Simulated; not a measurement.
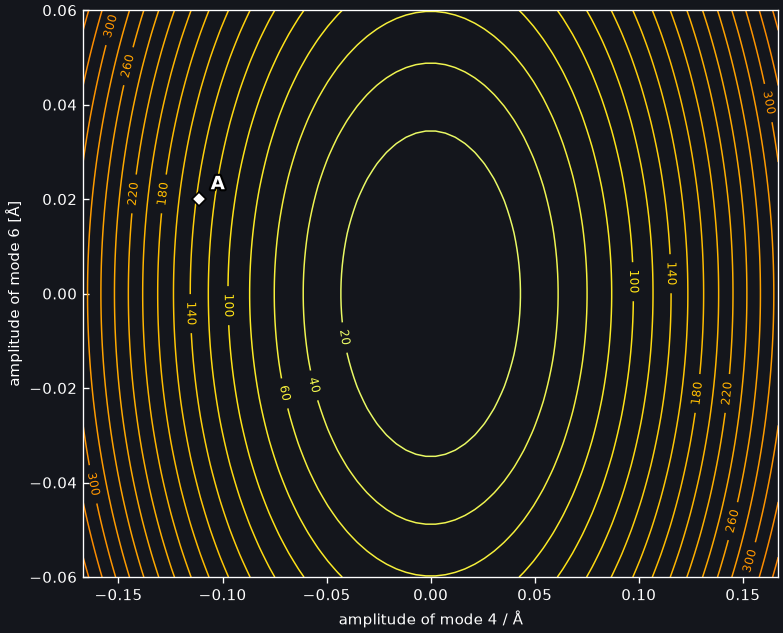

PtS₂ (P-3m1, No. 164; 3 atoms in the cell). 
- The energy is mapped over two normal modes frozen in (zone-centre modes of the 3-atom cell of this scan).
- First axis: amplitude of mode 4 (302 cm⁻¹), largest displacement. Second axis: amplitude of mode 6 (328 cm⁻¹), largest displacement.
- Nothing is relaxed (the cell and all other modes fixed).
- Grid: 7 × 7 points; 16 points were computed and 33 follow by symmetry.
- Points are written as (first, second).
- Energies: meV per cell, counted from the lowest grid point.
- Theory: DFT LDA+D3(BJ), scalar-relativistic, plane waves, PAW. Settings: cutoff 420 eV, k-mesh 15×15×10 in the order of the run's cell vectors, gaussian smearing 0.15 eV, no spin polarisation.

In the figure: contour lines labelled in meV, the point A. Between grid points the surface is interpolated.

Question: Is A at rest? If not, where is it pushed?

Answer: A, at (−0.111 Å, 0.02 Å), is not a stationary point. The computed force is 2300 meV for each Å towards larger values of the first coordinate and 680 meV for each Å towards smaller values of the second coordinate.

PAW datasets: the set soft_1.

Cost: a run of the calculation behind this (3 atoms in its input) took 15 min of wall time on one thread of Arm Neoverse V2. The command was `dft run input.yaml --threads 1 --pin off --max-ram 2048MiB --backend cpu --events-out ev --progress --plain --runs-dir out`. The host was shared, and the program was a development build.
